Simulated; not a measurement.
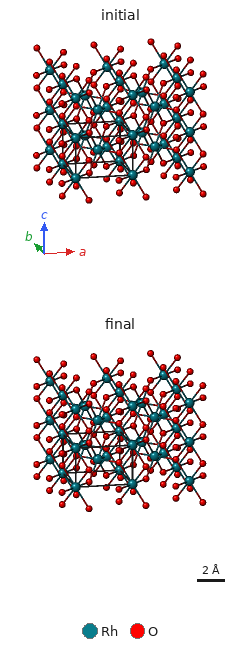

The structure of crystalline RhO2 (a generated structure, set up in P4_2/mnm) (coarse preliminary run) before (top) and after (bottom) a relaxation, at one scale.

Style: ball-and-stick. Shown: the cell of the calculation, repeated 2 × 2 × 2 with one cell outlined, slightly off an axis.

Case: Ir → Rh on all its sites, cell and atoms relaxed.

Computed with an electronic-structure code, DFT PBEsol, scalar-relativistic, plane waves, PAW.

Input
```yaml
crystal:
  lattice:
    - [4.4818251656, 0.0, 0.0]
    - [0.0, 4.4818251656, 0.0]
    - [0.0, 0.0, 3.1607917278]
  atoms:
    - { symbol: Rh, position: [0.5, 0.5, 0.5] }
    - { symbol: Rh, position: [0.0, 0.0, 0.0] }
    - { symbol: O, position: [0.6912179779, 0.6912179779, 0.0] }
    - { symbol: O, position: [0.8087820221, 0.1912179779, 0.5] }
    - { symbol: O, position: [0.3087820221, 0.3087820221, 0.0] }
    - { symbol: O, position: [0.1912179779, 0.8087820221, 0.5] }
basis:
  ecutwfc: 420
kpoints:
  mp_grid: { grid: [4, 4, 6] }
hamiltonian:
  xc: pbesol
scf:
  occupations: { method: gaussian, width: 0.1 }
output:
  forces: true
  stress: true
  eigenvalues: true
relax:
  adjacent_minimum: "off"
  f_tol: 0.05
  max_steps: 60
  cell: { stress_tol: 0.5 }
```

Command:
```bash
dft run input.yaml --threads 1 --pin off --max-ram 2560MiB --backend cpu --events-out ev --progress --plain --runs-dir out
```

What changed between the two?

The energy falls by 14.8 meV per atom in 2 accepted moves (3 points after the start). The largest force component goes from 0.0078 to 0.012 eV/Å. Pressure: −9.32 GPa at the start and −0.14 GPa at the end. At 1 point the geometry stayed and the basis and grid were re-selected for the new cell (energy shift of 1.5 meV per atom at most each time). The largest moves relative to the cell, 0.012 Å, are those of O3, O4, O5 and O6. O3 goes along [1 1 0]. Rh stays in place. The volume changes by −3.3 %, with a = b 4.482 → 4.465 Å (−0.4 %), c 3.161 → 3.081 Å (−2.5 %). Among the contacts that change: Rh1–O3 1.992 → 1.965 Å, Rh1–O4 1.957 → 1.938 Å. The space group stays P4_2/mnm (No. 136).

Cost: the PBEsol cell relaxation behind this (6 atoms in its input) took 11 s of wall time on one thread of Arm Neoverse V2, with a peak memory of 0.34 GiB. The host was shared with other jobs. The program was a development build.
